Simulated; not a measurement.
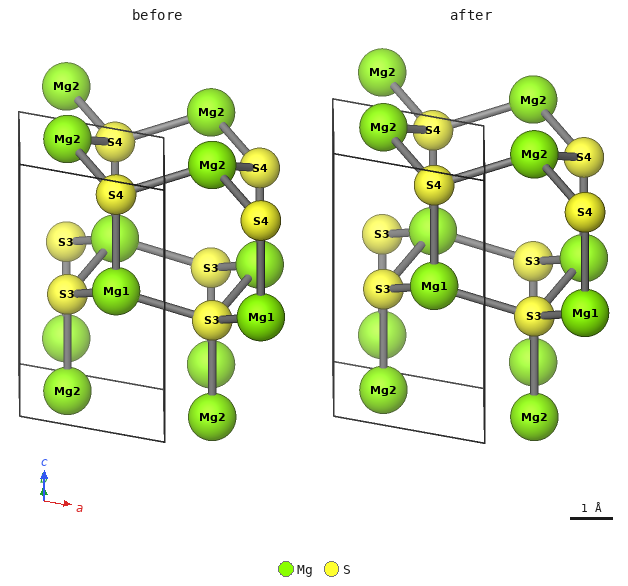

Left: a symmetric starting cell of MgS. Right: the same structure after one change, at the same scale. Style: ball-and-stick. Shown: the cell of the calculation, repeated 2 × 2 × 1 with one cell outlined, from a free direction.

Level of theory: DFT LDA, scalar-relativistic, plane waves, PAW. (plane-wave cutoff 420 eV; k-point mesh 6 × 6 × 4; occupations gaussian; smearing width 0.02 eV; no spin polarisation)

What was changed?

All lengths are scaled by +4.2 % (volume +13.2 %), the atoms keeping their fractional coordinates. No relaxation follows. The starting cell wasn't computed here and needn't be at equilibrium, so the pressure needn't be due to the change alone.

How do the computed properties respond?

Near-neighbour distances before and after: Mg–S 2.467 → 2.571 Å, Mg–S 2.447 → 2.551 Å. The space group stays P6_3mc (No. 186). The pressure is −7.1 GPa (not all of it need come from the change, since the unchanged cell can be under pressure at this level too). The principal stresses (compression positive) are −7.0 GPa along c and −7.2 GPa across it. The largest forces, 0.061 eV/Å, act on Mg1, Mg2, S3 and S4; on Mg2 it points along +c.

Timing: the LDA single point behind this (4 atoms in its input) took 7.3 s (wall time) on one thread (processor not recorded). Command: `dft run input.yaml --threads 1 --pin off --max-ram 1331MiB --backend cpu --events-out ev --progress --plain --runs-dir out`. The program was a development build.
